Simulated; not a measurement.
# LiBr: a jump into a vacancy on the Li sites, part 3 of 4

Aim: for LiBr, estimate the barrier for vacancy migration on the Li sites.

DFT PBEsol, scalar-relativistic, plane waves, PAW. Earlier steps stand in the parts before.

## 5. Relaxing the state after the jump

The input, input.yaml:

```yaml
crystal:
  lattice:
    - [-2.0664122741, 3.5791310481, -6.6215844801]
    - [-2.0664122741, 3.5791310481, 6.6215844801]
    - [8.2656490963, 0.0, 0.0]
  atoms:
    - { symbol: Li, position: [0.2277588073, 0.105574526, 0.3333333333] }
    - { symbol: Li, position: [0.7277588073, 0.605574526, 0.8333333333] }
    - { symbol: Li, position: [0.2277588073, 0.105574526, 0.8333333333] }
    - { symbol: Li, position: [-0.2722411927, 0.605574526, 0.3333333333] }
    - { symbol: Li, position: [0.644425474, 0.0222411927, 0.1666666667] }
    - { symbol: Li, position: [0.144425474, 0.5222411927, 0.6666666667] }
    - { symbol: Li, position: [0.644425474, 0.0222411927, 0.6666666667] }
    - { symbol: Br, position: [0.918075526, 0.4152578073, 0.3333333333] }
    - { symbol: Br, position: [0.418075526, 0.9152578073, 0.3333333333] }
    - { symbol: Br, position: [0.918075526, 0.4152578073, 0.8333333333] }
    - { symbol: Br, position: [0.418075526, 0.9152578073, 0.8333333333] }
    - { symbol: Br, position: [0.8347421927, 0.831924474, 0.1666666667] }
    - { symbol: Br, position: [0.3347421927, 0.331924474, 0.1666666667] }
    - { symbol: Br, position: [0.8347421927, 0.831924474, 0.6666666667] }
    - { symbol: Br, position: [0.3347421927, 0.331924474, 0.6666666667] }
total_charge: -1
basis:
  ecutwfc: 420
kpoints:
  mp_grid: { grid: [4, 4, 4] }
hamiltonian:
  xc: pbesol
scf:
  occupations: { method: gaussian, width: 0.05 }
output:
  forces: true
  stress: true
  eigenvalues: true
  write_density: true
  write_potential: true
  elf: true
  volumetric_format: npy
relax:
  adjacent_minimum: "off"
  f_tol: 0.02
  max_steps: 50
```

Started as:

```console
$ dft run input.yaml --threads 4 --pin off --max-ram 9216MiB --backend cpu --events-out ev --progress --plain --runs-dir out
```

The log of the run:

```text
Warning: output.stress: scf.convergence.dr2_threshold = 1e-7 eV (the SCF's general default) is looser than the 1.5e-9 eV advised for a printed stress (1e-10 eV for each atom of the cell: 15). What an SCF threshold leaves in a stress goes as its square root, and in the free energy as the threshold itself, and one threshold admits the most on a small cell: of the crystals measured, under no hybrid functional and no lock of the moments, on runs that ended without the residual-converged pass, on stresses that held no estimate of that error, the worst erred by over 100 MPa in a component at 1e-7 eV an atom and by under 5 at 1e-10. Every solve of this run answers to scf.convergence.dr2_threshold, and the tensor of one is reported: a single SCF on the reported geometry and on this run's grids (its basis.xc_grid and basis.ecutrho_ratio typed), with scf.convergence.dr2_threshold at 1.5e-9 eV or tighter, prints it and tightens no other solve. Else set scf.convergence.dr2_threshold to 1.5e-9 eV or tighter. The threshold is an SCF's pass mark: one that does not reach it within its budget of iterations ends unconverged, or closes short of it on a stop that the run arms, and scf.convergence.dr2_threshold's page says what that costs each kind of run
Warning: RAYON_NUM_THREADS=4 ignored (pool sized by the plan → 4); use --threads N
Engine: dft, aarch64-unknown-linux-gnu
Pseudopotentials: kind: paw
Pseudopotential: Li, paw, valence charge 3, recommended cutoff 420 eV (normal), Li.paw
Pseudopotential: Br, paw, valence charge 7, recommended cutoff 420 eV (normal), Br.paw
Functional definition: PBEsol
  exchange = pbesol_x
  correlation = pbesol_c
Crystal: 15 atoms, lattice volume = 391.784 Å³
Basis set: ecut = 420 eV, 7661 PW (Γ), exchange–correlation on 108×108×120 points (8 copies of the dense FFT grid, shifted against one another)
Bands: 54, of which v1, the nominal top of the filled ones, is band 39 counted from 1 (38 counted from 0)
Symmetry: 2 space group operations
Space group: Cm (ITA 8), of the structure as read, at distance tolerance 7.3e-5 Å
k-points: 24 of 64 (time reversal used)
Non-local potential: Li, projectors of the file, l = 0: 3, l = 1: 2, l = 2: 1
Non-local potential: Br, projectors of the file, l = 0: 2, l = 1: 2, l = 2: 2
PAW form: soft (Blöchl's): semilocal exchange-correlation on the pseudo side does not see the compensation charge
PAW frozen core: Br, regenerated for the run's functional, and the local potential with it (the file was generated under x = pbe(κ = 0.804, μ = 0.2195149727645171), c = pbe(β = 0.06672455060314922))
PAW one-centre angular grid: Li, 110 points (default); XC on 64 Gauss nodes
PAW one-centre angular grid: Br, 110 points (default); XC on 64 Gauss nodes
Initial density: superposition of atomic densities (neutral atoms scaled as one to the charged cell's electrons: chi_scale 0, normalization atom), corrected by the library's trained network
Initial wavefunctions: pseudopotential atomic-orbital guess
Functional: x = pbesol(κ = 0.804, μ = 0.12345679012345678), c = pbesol(β = 0.046)
SCF iter   1: F=—  HF=-23332.958449 eV  |F-HF|=—  |Δ(HF+E_count)|=         —  Δρ=7.98e-3  dr2=3.58e-1  ethr=1.77e-3  ⟨swp⟩=12.0  Hψ=7685  notcnv=0  defer=24
preconditioner: auto → Resta (q_TF=auto, 2.085 Å⁻¹)  ε∞=2.7  [insulator: Δε(μ)=4.587 eV  Ē_g=11.392 eV  σ=0.050 eV  W_gap=1.00  n_scr=66 (ndim 8)  ℏωp=15.0 eV  f_vac=0.036  D(μ)=0.00/eV (n_scr^D=0)  ε∞_Penn≈2.7]
SCF iter   2: F=—  HF=-23332.838512 eV  |F-HF|=—  |Δ(HF+E_count)|=   1.20e-1  Δρ=3.79e-3  dr2=8.98e-2  ethr=4.59e-4  ⟨swp⟩=3.0  Hψ=2235  notcnv=0  defer=183
SCF iter   3: F=—  HF=-23332.799900 eV  |F-HF|=—  |Δ(HF+E_count)|=   3.86e-2  Δρ=6.06e-4  dr2=4.37e-3  ethr=1.15e-4  ⟨swp⟩=2.4  Hψ=1914  notcnv=0  defer=183
SCF iter   4: F=—  HF=-23332.799235 eV  |F-HF|=—  |Δ(HF+E_count)|=   6.65e-4  Δρ=1.71e-4  dr2=2.01e-4  ethr=5.61e-6  ⟨swp⟩=2.9  Hψ=2203  notcnv=0  defer=183
SCF iter   5: F=—  HF=-23332.799348 eV  |F-HF|=—  |Δ(HF+E_count)|=   1.13e-4  Δρ=5.22e-5  dr2=1.42e-5  ethr=2.58e-7  ⟨swp⟩=2.0  Hψ=1801  notcnv=0  defer=183
SCF iter   6: F=-23332.799361 eV  HF=-23332.799359 eV  |F-HF|=1.21e-6  |Δ(HF+E_count)|=   1.17e-5  Δρ=9.28e-6  dr2=4.92e-7  ethr=1.28e-8  ⟨swp⟩=23.5  Hψ=14255  notcnv=0
SCF 1 converged in 6 iterations: F = -23332.799361 eV  dr2 = 4.92e-7
relax step   1: F+E_penalty+E_count = -23332.79936052 eV  Δ(F+E_penalty+E_count) = +0.000e0 eV  max|allowed force component| = 2.398e-1 eV/Å  Δτ_max = 0.0000 Å  (6 SCF iters, dr2 threshold 1.00e-5 eV, accepted)
Initial density: handed on by an earlier stage of this run
Initial wavefunctions: those handed on with the density
iter 1 solved again at ethr=5.67e-5 eV; its pass at ethr=3.10e-3 eV (dr2=4.43e-2 eV) is discarded
SCF iter   1: F=—  HF=-23332.877770 eV  |F-HF|=—  |Δ(HF+E_count)|=         —  Δρ=3.19e-3  dr2=4.40e-2  ethr=5.67e-5  ⟨swp⟩=1.2  Hψ=4542  notcnv=0  defer=188
preconditioner: auto → Resta (q_TF=auto, 2.085 Å⁻¹)  ε∞=2.7  [insulator: Δε(μ)=4.503 eV  Ē_g=11.434 eV  σ=0.050 eV  W_gap=1.00  n_scr=66 (ndim 8)  ℏωp=15.0 eV  f_vac=0.026  D(μ)=0.00/eV (n_scr^D=0)  ε∞_Penn≈2.7]
SCF iter   2: F=—  HF=-23332.875130 eV  |F-HF|=—  |Δ(HF+E_count)|=   2.64e-3  Δρ=1.61e-3  dr2=7.52e-3  ethr=5.64e-5  ⟨swp⟩=2.0  Hψ=1564  notcnv=0  defer=188
SCF iter   3: F=—  HF=-23332.876728 eV  |F-HF|=—  |Δ(HF+E_count)|=   1.60e-3  Δρ=3.07e-4  dr2=3.05e-4  ethr=9.64e-6  ⟨swp⟩=2.2  Hψ=1688  notcnv=0  defer=188
SCF iter   4: F=—  HF=-23332.876918 eV  |F-HF|=—  |Δ(HF+E_count)|=   1.90e-4  Δρ=4.23e-5  dr2=1.04e-5  ethr=3.91e-7  ⟨swp⟩=2.5  Hψ=1944  notcnv=0  defer=188
SCF iter   5: F=-23332.876934 eV  HF=-23332.876933 eV  |F-HF|=6.77e-7  |Δ(HF+E_count)|=   1.52e-5  Δρ=1.04e-5  dr2=7.89e-7  ethr=4.61e-9  ⟨swp⟩=21.7  Hψ=13291  notcnv=0
SCF 2 converged in 5 iterations: F = -23332.876934 eV  dr2 = 7.89e-7
  Residual-converged pass: ⟨swp⟩=1.0  Hψ=1392  notcnv=0  max |occ|·‖R‖ = 6.9e-9 eV (tolerance 1.0e-8 eV)  dr2=7.89e-7  dr2_onsite=5.97e-9  max |Δocc| = 0.0e0
relax step   2: F+E_penalty+E_count = -23332.87693367 eV  Δ(F+E_penalty+E_count) = -7.757e-2 eV  max|allowed force component| = 2.732e-2 eV/Å  Δτ_max = 0.1213 Å  (5 SCF iters, dr2 threshold 3.59e-6 eV, accepted)
SCF iter   1: F=—  HF=-23332.878706 eV  |F-HF|=—  |Δ(HF+E_count)|=         —  Δρ=6.81e-4  dr2=1.93e-3  ethr=3.80e-5  ⟨swp⟩=3.0  Hψ=2626  notcnv=0  defer=187
preconditioner: auto → Resta (q_TF=auto, 2.085 Å⁻¹)  ε∞=2.7  [insulator: Δε(μ)=4.513 eV  Ē_g=11.431 eV  σ=0.050 eV  W_gap=1.00  n_scr=66 (ndim 8)  ℏωp=15.0 eV  f_vac=0.026  D(μ)=0.00/eV (n_scr^D=0)  ε∞_Penn≈2.7]
SCF iter   2: F=—  HF=-23332.878552 eV  |F-HF|=—  |Δ(HF+E_count)|=   1.54e-4  Δρ=3.35e-4  dr2=3.08e-4  ethr=2.47e-6  ⟨swp⟩=2.1  Hψ=1899  notcnv=0  defer=187
SCF iter   3: F=—  HF=-23332.878607 eV  |F-HF|=—  |Δ(HF+E_count)|=   5.49e-5  Δρ=7.36e-5  dr2=1.84e-5  ethr=3.95e-7  ⟨swp⟩=2.5  Hψ=1743  notcnv=0  defer=187
SCF iter   4: F=—  HF=-23332.878653 eV  |F-HF|=—  |Δ(HF+E_count)|=   4.64e-5  Δρ=1.05e-5  dr2=7.05e-7  ethr=2.36e-8  ⟨swp⟩=2.4  Hψ=1920  notcnv=0  defer=187
SCF iter   5: F=-23332.878654 eV  HF=-23332.878654 eV  |F-HF|=3.15e-9  |Δ(HF+E_count)|=   4.50e-7  Δρ=2.34e-6  dr2=4.93e-8  ethr=1.28e-10  ⟨swp⟩=20.1  Hψ=11124  notcnv=0
SCF 3 converged in 5 iterations: F = -23332.878654 eV  dr2 = 4.93e-8
relax step   3: F+E_penalty+E_count = -23332.87865378 eV  Δ(F+E_penalty+E_count) = -1.720e-3 eV  max|allowed force component| = 1.513e-2 eV/Å  Δτ_max = 0.0241 Å  (5 SCF iters, accepted)
SCF converged after 5 iterations
Free energy (F): -23332.878654 eV
Harris-Foulkes:  -23332.878654 eV  (|F-HF|=3.15e-9)
Internal energy: -23332.878654 eV  (E = F + TS)
E sigma→0 (E₀):  -23332.878654 eV
Fermi energy:    2.631513 eV
--- Per-component energies (eV) ---
  E_band       = -847.042914
  E_kinetic    = 1233.358657
  E_local      = -2935.728318  (includes V_loc(G=0)·N_el)
  E_nonlocal   = 335.366130
  E_hartree    = 818.542151
  E_xc         = -2178.464768
  E_vxc        = -942.015018  (∫ρ·V_xc dr)
  E_paw        = -17759.823748  (= ΣΔE_a)
  E_vpaw       = -175.109332  (= ΣTr[D̂ρ^β])
  E_aug_tail   = 0.000112  (compensation charges beyond the density's cutoff)
  E_ewald      = -2846.867032
  E_core_change = 0.738163  (= ΣΔE_core)
  E_smearing   = -0.000000  (= −TS)
  E_closure    = -0.000000  (closes the sum)
  E_deformation_potential = -8.561371  (in the stress; not in F)
  Σ components = -23332.878654   (vs F -23332.878654, Δ=0.00e0)
--- Forces (eV/Å), atoms counted from 1 ---
  atom   1  Li     0.00085947    -0.00453856    -0.00105020
  atom   2  Li     0.00376825     0.00217560     0.01512965
  atom   3  Li    -0.00660350    -0.00381253    -0.00065784
  atom   4  Li    -0.00350077     0.00301360    -0.00105020
  atom   5  Li     0.00364901     0.00210676     0.01028320
  atom   6  Li     0.00036356    -0.00079962     0.00484721
  atom   7  Li    -0.00051071     0.00071467     0.00484721
  atom   8  Br     0.00392243    -0.00131365    -0.00020170
  atom   9  Br     0.00082356     0.00405375    -0.00020170
  atom  10  Br    -0.00775134    -0.00447524    -0.00848531
  atom  11  Br    -0.00422034    -0.00243661    -0.00270315
  atom  12  Br    -0.00422186    -0.00243749    -0.00315887
  atom  13  Br     0.00770763     0.00445000    -0.00053608
  atom  14  Br     0.00312067     0.00116224    -0.00853379
  atom  15  Br     0.00256686     0.00212146    -0.00853379
  max |Σ_I F_I| component: 2.71e-5 eV/Å
--- Stress (GPa, compression-positive) ---
       -0.961733       0.019268      -0.010826
        0.019268      -0.983982      -0.006250
       -0.010825      -0.006250      -0.971137
  P = ⅓ Tr σ = -0.9723 GPa (-9.723 kbar)
--- Band table (eV; the first three rows and the last of 24) ---
  k-point 0: bands = ["-43.2458", "-43.2156", "-43.0636", "-43.0633", "-43.0466", "-43.0463", "-43.0171", "-13.0154", "-12.8437", "-12.7962", "-12.7652", "-12.3732", "-12.3040", "-12.2232", "-12.2091", "-2.2453", "-2.1483", "-2.0482", "-2.0214", "-1.9757", "-1.7437", "-1.3688", "-1.0681", "-0.9768", "-0.8052", "-0.7651", "-0.7491", "-0.6926", "-0.5187", "-0.4848", "-0.4717", "-0.3906", "-0.2934", "-0.2865", "-0.2291", "-0.1709", "0.2953", "0.3548", "0.3760", "4.8870", "6.0750", "6.1955", "6.3932", "6.5329", "6.6399", "6.9159", "7.1085", "7.7764", "8.3172", "8.5204", "8.5633", "8.6467", "8.7699", "8.8101"]
  k-point 1: bands = ["-43.2458", "-43.2156", "-43.0636", "-43.0633", "-43.0466", "-43.0463", "-43.0171", "-12.9986", "-12.8437", "-12.8098", "-12.7663", "-12.3710", "-12.3069", "-12.2282", "-12.2092", "-2.1649", "-2.0626", "-1.9665", "-1.8767", "-1.8486", "-1.6498", "-1.4020", "-1.0994", "-1.0357", "-0.9634", "-0.9415", "-0.8294", "-0.7592", "-0.5561", "-0.5075", "-0.4866", "-0.3695", "-0.3597", "-0.3114", "-0.2262", "-0.2097", "0.0879", "0.3316", "0.3537", "5.3026", "6.3858", "6.4983", "6.5678", "6.7606", "6.8316", "7.1918", "7.4137", "7.7862", "8.4867", "8.5215", "8.6929", "8.6944", "8.7701", "8.8662"]
  k-point 2: bands = ["-43.2458", "-43.2156", "-43.0636", "-43.0633", "-43.0466", "-43.0463", "-43.0171", "-12.9779", "-12.8438", "-12.8287", "-12.7660", "-12.3691", "-12.3088", "-12.2338", "-12.2093", "-2.0450", "-1.9460", "-1.8747", "-1.7333", "-1.6940", "-1.3963", "-1.3596", "-1.3060", "-1.2304", "-1.1801", "-1.0029", "-0.9269", "-0.8263", "-0.6544", "-0.5972", "-0.5244", "-0.4024", "-0.3812", "-0.3068", "-0.2369", "-0.2060", "-0.0750", "0.3226", "0.3293", "6.0013", "6.2127", "6.7882", "6.9425", "7.2057", "7.2513", "7.4352", "7.7611", "8.0919", "8.3323", "8.3347", "8.5008", "8.6001", "8.6517", "8.9712"]
  k-point 23: bands = ["-43.2458", "-43.2156", "-43.0636", "-43.0633", "-43.0466", "-43.0463", "-43.0171", "-12.9305", "-12.8471", "-12.8469", "-12.7801", "-12.3482", "-12.3019", "-12.2875", "-12.2045", "-1.9017", "-1.8001", "-1.6157", "-1.5909", "-1.5236", "-1.4975", "-1.4249", "-1.3167", "-1.1851", "-1.1437", "-1.1280", "-0.7886", "-0.7600", "-0.6793", "-0.5887", "-0.5729", "-0.5621", "-0.4432", "-0.3995", "-0.3798", "-0.3512", "-0.2948", "0.0115", "0.2450", "6.3788", "6.4943", "6.6576", "6.7917", "6.9098", "7.1776", "7.7713", "7.7985", "8.3725", "8.4401", "8.4580", "8.5324", "8.5895", "8.8624", "9.0702"]
--- Relaxed structure (3 steps of the walk, 3 accepted, 0 SCFs on fresh bases) ---
  F+E_penalty+E_count = -23332.87865378 eV   max|allowed force component| = 1.513e-2 eV/Å
  atoms:
    - { symbol: Li, position: [0.23516349977484963, 0.10315924080195954, 0.32872968679086545] }
    - { symbol: Li, position: [0.7317545096777174, 0.6026475556545074, 0.834402065332225] }
    - { symbol: Li, position: [0.23138165594718094, 0.1078908970935745, 0.8392725530407555] }
    - { symbol: Li, position: [-0.27442955401109415, 0.5935661870160157, 0.32872968679086545] }
    - { symbol: Li, position: [0.6431140060282623, 0.03507912470608365, 0.17819313073434603] }
    - { symbol: Li, position: [0.13022187283864242, 0.5167950245733823, 0.662079872565011] }
    - { symbol: Li, position: [0.6452848479916289, 0.03185799972636866, 0.662079872565011] }
    - { symbol: Br, position: [0.9220009794906585, 0.4177798815959783, 0.33468420915294345] }
    - { symbol: Br, position: [0.41690432755696505, 0.9126832296622849, 0.3346842091529435] }
    - { symbol: Br, position: [0.916464819545761, 0.41699035287573616, 0.8334551724214971] }
    - { symbol: Br, position: [0.4190356530191517, 0.9131955317838174, 0.8322311848029694] }
    - { symbol: Br, position: [0.832373653482759, 0.8353868632124126, 0.16776051669517192] }
    - { symbol: Br, position: [0.3392834501247907, 0.32579361841152105, 0.16507706853631174] }
    - { symbol: Br, position: [0.8345107629090316, 0.833459010735847, 0.6659770523595416] }
    - { symbol: Br, position: [0.3325180416236945, 0.3314662894505101, 0.6659770523595416] }
```

Run time: 33 s. Hardware: 4 threads of Arm Neoverse V2, shared host; peak memory 1 GiB.

Step by step:

```csv
step,E - E(step 1) (eV/cell),largest force component (eV/Å)
1,0.0000,0.2398
2,-0.0776,0.0273
3,-0.0793,0.0151
```

Step 1 is the start.

Axes a, b and c in the maps are those of this run's conventional cell (a, b, c = 13.243, 8.266, 9.751 Å).

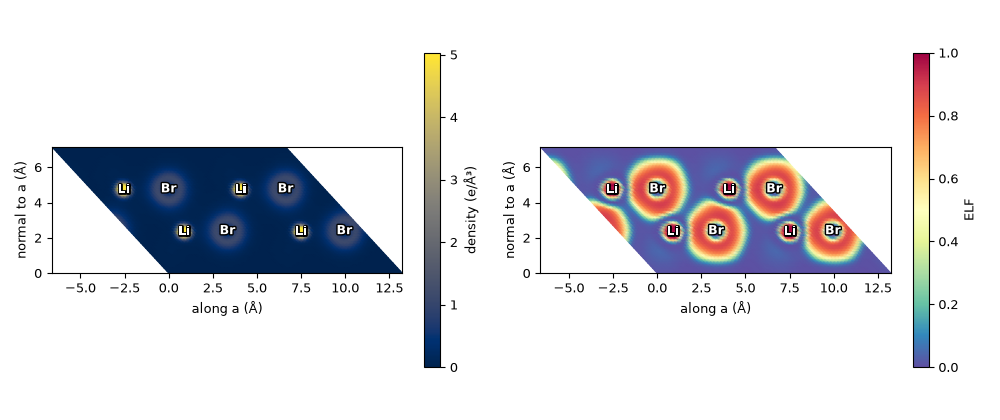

Density (left) and ELF (right) in a lattice plane of the grid's cell (edges 13.24 and 9.75 Å, at 0.001 of the third edge), which holds Li and Br. Only atoms in the plane are labelled; the density scale stops at 5.03 e/Å³. Both are smooth fields of the valence electrons: close to the nuclei they are not physical.

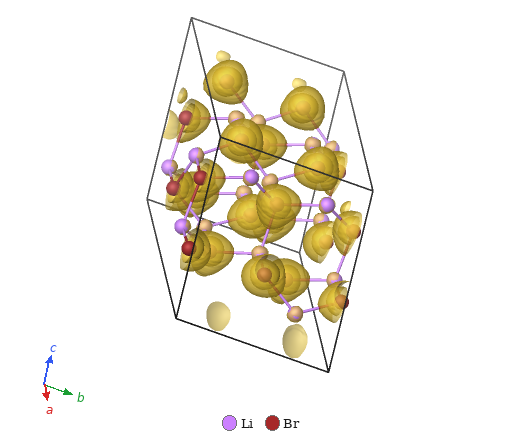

Surface of ELF = 0.85, drawn in one cell.

Maxima of ELF outside the ion cores: 0.91 in the shell around Br, 0.9 Å from Br.

## 6. Variant: symmetry.detect false

The input, input.yaml:

```yaml
crystal:
  lattice:
    - [-2.0664122741, 3.5791310481, -6.6215844801]
    - [-2.0664122741, 3.5791310481, 6.6215844801]
    - [8.2656490963, 0.0, 0.0]
  atoms:
    - { symbol: Li, position: [0.2351634998, 0.1031592408, 0.3287296868] }
    - { symbol: Li, position: [0.7317545097, 0.6026475557, 0.8344020653] }
    - { symbol: Li, position: [0.2313816559, 0.1078908971, 0.839272553] }
    - { symbol: Li, position: [-0.274429554, 0.593566187, 0.3287296868] }
    - { symbol: Li, position: [0.643114006, 0.0350791247, 0.1781931307] }
    - { symbol: Li, position: [0.1302218728, 0.5167950246, 0.6620798726] }
    - { symbol: Li, position: [0.645284848, 0.0318579997, 0.6620798726] }
    - { symbol: Br, position: [0.9220009795, 0.4177798816, 0.3346842092] }
    - { symbol: Br, position: [0.4169043276, 0.9126832297, 0.3346842092] }
    - { symbol: Br, position: [0.9164648195, 0.4169903529, 0.8334551724] }
    - { symbol: Br, position: [0.419035653, 0.9131955318, 0.8322311848] }
    - { symbol: Br, position: [0.8323736535, 0.8353868632, 0.1677605167] }
    - { symbol: Br, position: [0.3392834501, 0.3257936184, 0.1650770685] }
    - { symbol: Br, position: [0.8345107629, 0.8334590107, 0.6659770524] }
    - { symbol: Br, position: [0.3325180416, 0.3314662895, 0.6659770524] }
  symmetry: { detect: false }
total_charge: -1
basis:
  ecutwfc: 420
kpoints:
  mp_grid: { grid: [4, 4, 4] }
hamiltonian:
  xc: pbesol
scf:
  occupations: { method: gaussian, width: 0.05 }
output:
  forces: true
  eigenvalues: true
  stress: true
```

Started as:

```console
$ dft run input.yaml --threads 4 --pin off --max-ram 9216MiB --backend cpu --events-out ev --progress --plain --runs-dir out
```

The log of the run, cut to the lines that bear on the results:

```text
Warning: RAYON_NUM_THREADS=4 ignored (pool sized by the plan → 4); use --threads N
[...]
[... 4 set-up lines as earlier in the session ...]
[...]
Crystal: 15 atoms, lattice volume = 391.784 Å³
[...]
  atom   5  Li     0.00361817     0.00208894     0.01027643
  atom   6  Li     0.00038893    -0.00077327     0.00482175
  atom   7  Li    -0.00047635     0.00072401     0.00482213
  atom   8  Br     0.00398263    -0.00133884    -0.00018263
[...]
--- Stress (GPa, compression-positive) ---
       -0.961445       0.019274      -0.010830
        0.019274      -0.983701      -0.006253
       -0.010830      -0.006252      -0.970765
  P = ⅓ Tr σ = -0.9720 GPa (-9.720 kbar)
--- Band table (eV; the first three rows and the last of 36) ---
[...]
```

Wall time 14 s (4 threads of Arm Neoverse V2, shared host); peak memory 1.1 GiB.

```tsv
run	ending	energy change	pressure (GPa)	gap (eV)	force (eV/Å)	cycles	time
step 5	converged	0	-1.0	4.51	0.02	-	33 s
variant	converged	0.0 meV/atom	-1.0	4.51	0.02	7	14 s
```

With the changed use of symmetry the energy agrees within 0.5 meV/atom.

(Part 3 of 4 ends here.)
